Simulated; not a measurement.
System: TaN, space group P6/mmm (No. 191).

The given structure:
```
CELL_PARAMETERS angstrom
5.20509 0.00000 0.00000
-2.60254 4.50774 0.00000
0.00000 0.00000 2.90359
ATOMIC_POSITIONS crystal
Ta 0.00000 0.00000 0.00000
Ta 0.33333 0.66667 0.50000
Ta 0.66667 0.33333 0.50000
N 0.50000 0.00000 0.00000
N 0.50000 0.50000 0.00000
N 0.00000 0.50000 0.00000
```

Computed with an electronic-structure code: deformation of a crystal at fixed volume, lengths along the axis scaled against those across it, fractional coordinates fixed, by plane-wave density functional theory with PAW datasets, free energies less that of the undisturbed cell, pressure positive in compression; scalar-relativistic. Level: PBEsol, no spin polarisation.

```csv
setting,value
wave cutoff,420 eV
k mesh,12×12×18
occupations,Gaussian
smearing width,0.15 eV
k shift,"(0, 0, 0) (mesh steps)"
start,relaxed
path,axial
axis direction,"(0, 0, 1) (Cartesian unit vector)"
```

Describe the result: the energy change and pressure against relative axial ratio. The relative axial ratio takes the values 0.80, 0.85, 0.92, 0.96, 1.00, 1.05, 1.10, 1.20, 1.30.

The energy change is 614 meV/atom at relative axial ratio 0.80 and 490 meV/atom at 1.30; the lowest computed point is at relative axial ratio 1.00 (0 meV/atom). The pressure falls from 28.5 GPa at relative axial ratio 0.80 to −10.0 GPa at 1.30, and changes sign near 1.00.

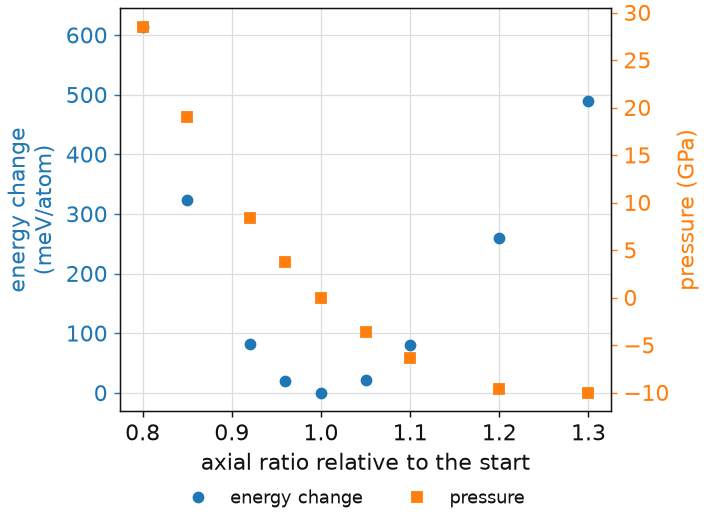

Keep in mind: the atomic fractions, and in a volume scan the shape, are frozen while scaling, which makes layered, chain and framework solids too stiff.

Timing: 9 of the runs behind this (PBEsol single point; inputs of 6 atoms) took 18 to 26 s of wall time each (median 19 s), on one thread of Arm Neoverse V2. Launch command: `dft run input.yaml --threads 1 --pin off --max-ram 2560MiB --backend cpu --events-out ev --progress --plain --runs-dir out`. The hosts were shared, so the times are rough. The program was a development build.
